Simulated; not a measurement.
Consider Ti₃Se.

```
Se Ti
1.0
     3.13302    0.00000    0.00000
    -1.56651    2.71327    0.00000
     0.00000    0.00000    7.82194
Se Ti
1 3
Direct
  0.00000 0.00000 0.00000
  0.66667 0.33333 0.50000
  0.33333 0.66667 0.77209
  0.33333 0.66667 0.22791
```

Space group P-6m2; a cell that goes back to a database of computed crystals (as listed there, or changed since), not necessarily the ambient phase; computed pressure about 2 GPa in this cell.

Level of theory: Kohn-Sham DFT of a periodic cell, PBEsol, built-in PAW.

Question: What will maps of the valence pseudo-density and electron localisation function show?

Answer: Ti–Se (2.54 Å): ρ is about 0.39 e/Å³ halfway; the ELF is about 0.45 at the midpoint.
Ti–Ti (2.79 Å): ρ is about 0.2 e/Å³ halfway; the ELF is about 0.20 at the midpoint (no shared electron pair shows on this line).
The ELF has a maximum of about 0.80 in the space between the atoms, on no atom or two-centre bond.

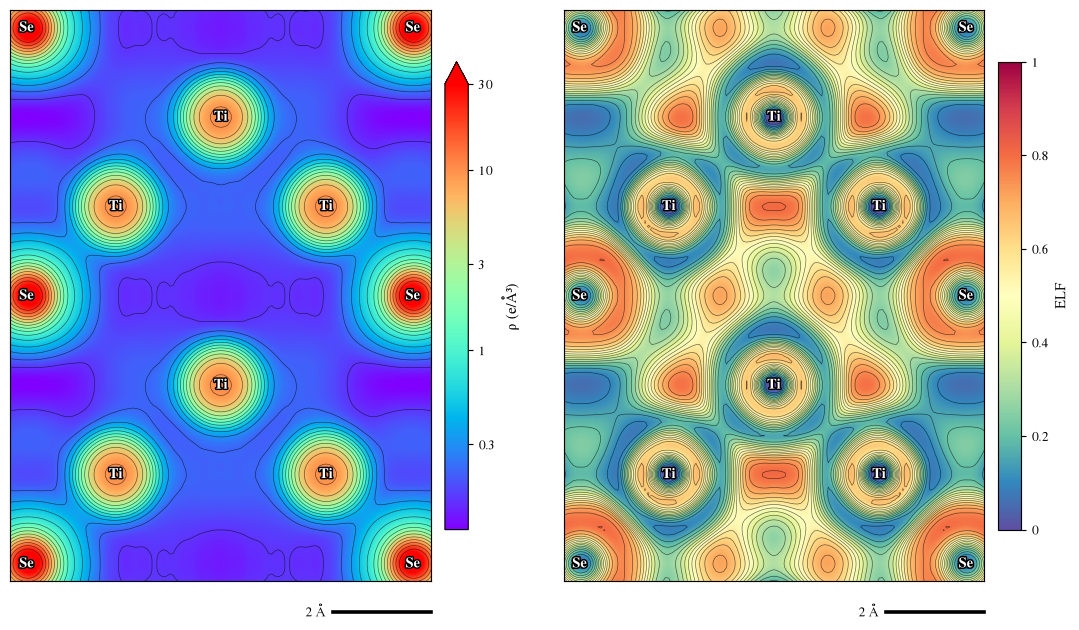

Computed valence pseudo-density and electron localisation function on the (110) plane of the conventional cell, in this order. 

In a PAW calculation such maps are meaningful between the atoms, not at the nuclei.

Run time: the PBEsol cell relaxation behind this (4 atoms in its input) took 33 s of wall time on 2 threads of Arm Neoverse V1, with a peak memory of 0.39 GiB. The command was `dft run input.yaml --threads 2 --pin off --max-ram 5632MiB --backend cpu --events-out ev --progress --plain --runs-dir out`. The host was shared, and the program was a development build.
